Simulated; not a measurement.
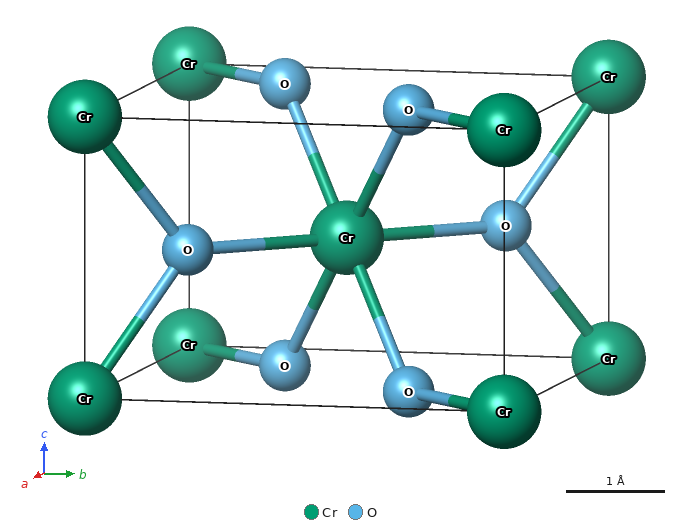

The crystal in a ball-and-stick representation, seen slightly off an axis. Lines trace the edges of the conventional unit cell. Cell: a = 4.44 Å, b = 4.44 Å, c = 2.92 Å, α = 90.00°, β = 90.00°, γ = 90.00°.

The cell started as a structure as deposited in the Crystallography Open Database. Earlier steps of the study, as a rule a relaxation of our own, may have changed the cell and positions, so they can lie some per cent off the listed ones. It was the input of a calculation with the program.

**Give a description of the structure.**

The solid is CrO$_{2}$. The symmetry is that of P4_2/mnm (No. 136), on a primitive tetragonal lattice. The prototype is rutile. Content of the cell: 2 Cr, 4 O (Z = 2). Each Cr atom is coordinated by six O in a distorted octahedral arrangement at about 1.9 Å. Each O has three Cr at about 1.9 Å. Some metal-metal contacts may not be counted. The bonds build a three-dimensional framework.

Computational set-up: DFT PBE, scalar-relativistic, plane waves, PAW, a cutoff energy of 420 eV, Brillouin-zone sampling on an 8×8×12 mesh, Gaussian smearing of 0.1 eV, collinear spins.

**Which atoms carry magnetic moments in this run, and how do they order?**

The state reached is ferromagnetic. Sizes: Cr 1.7 μB; net moment 4.0 μB in the run's cell of 6 atoms.

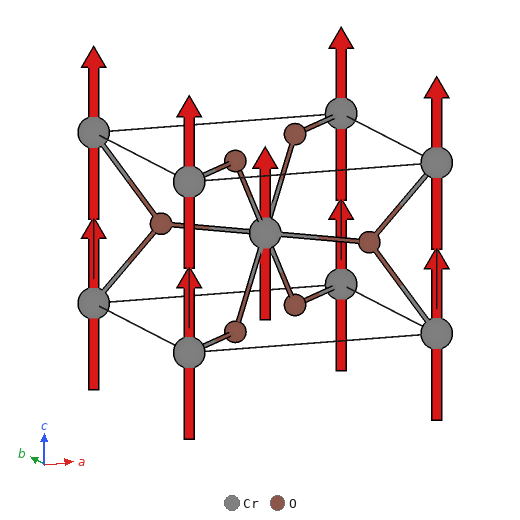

Site moments above 0.25 μB as arrows, small induced ones on non-metal atoms left out (red along the largest or up, blue against, purple across). The run's cell of 6 atoms is drawn.

**Does it come out as a metal, or with a gap?**

No gap: in this calculation bands cross the Fermi level.

**Give the Bader charge of each element.**

Cr +1.98 e; O -0.99 e.

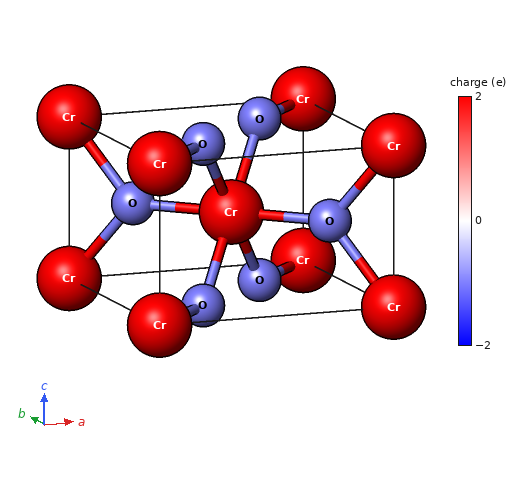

The atoms coloured by those charges. The run's cell of 6 atoms is drawn.

**Is the structure relaxed at this level of theory?**

Yes. All forces vanish to within 0.01 eV/Å. The pressure is 0.0 GPa, close to zero.

Run time: a run of the calculation behind this (6 atoms in its input, 2 SCF iterations) took 89 s of wall time on one thread of Intel Xeon Platinum 8488C (Sapphire Rapids). Launch command: `dft run input.yaml --threads 1 --pin off --max-ram 2560MiB --backend cpu --events-out ev --progress --plain --runs-dir out`. The host was shared, so the time is rough. The program was a development build.
